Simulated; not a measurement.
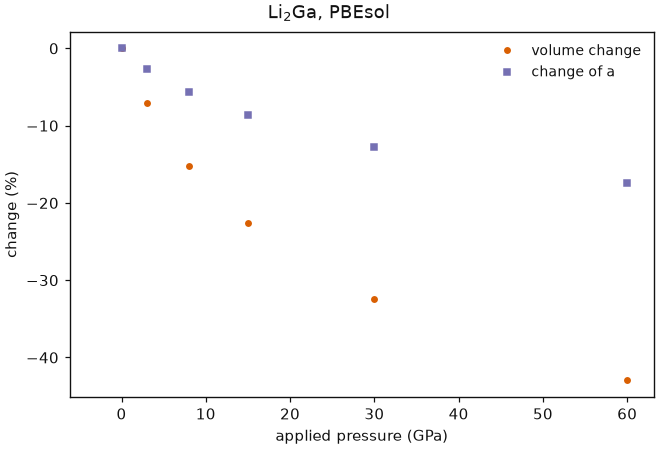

Plotted: volume change and change of a against applied pressure for Li₂Ga, space group Cmcm (No. 63).

Cell as given: a = 5.190 Å, b = 5.190 Å, c = 4.293 Å, α = 90.00°, β = 90.00°, γ = 129.12°; 6 atoms.

Calculation: volume, enthalpy and cell of a crystal along a series of hydrostatic pressures at zero temperature, keeping its symmetry; changes are against the given cell; the k mesh follows the cell and the gap; plane waves with PAW datasets, Γ-centred k mesh. Level: PBEsol, no spin polarisation.

- wave cutoff: 420 eV
- occupations: Gaussian
- k mesh at zero pressure: 10×10×8
- smearing width at zero pressure: 0.1 eV

The change of b equals the change of a.

The point at applied pressure −3 GPa is left out of the plot. What does the calculation give there?

```csv
applied pressure (GPa),volume change (%),change of a (%)
-3,11.60,4.48
```

Timing: 7 timed runs behind this (inputs of 6 atoms) took 61 s to 2.1 min of wall time each (median 80 s), on one thread of Arm Neoverse V2. Among them: PBEsol cell relaxation, 2.1 min. The hosts were shared, so the times are rough. The program was a development build.
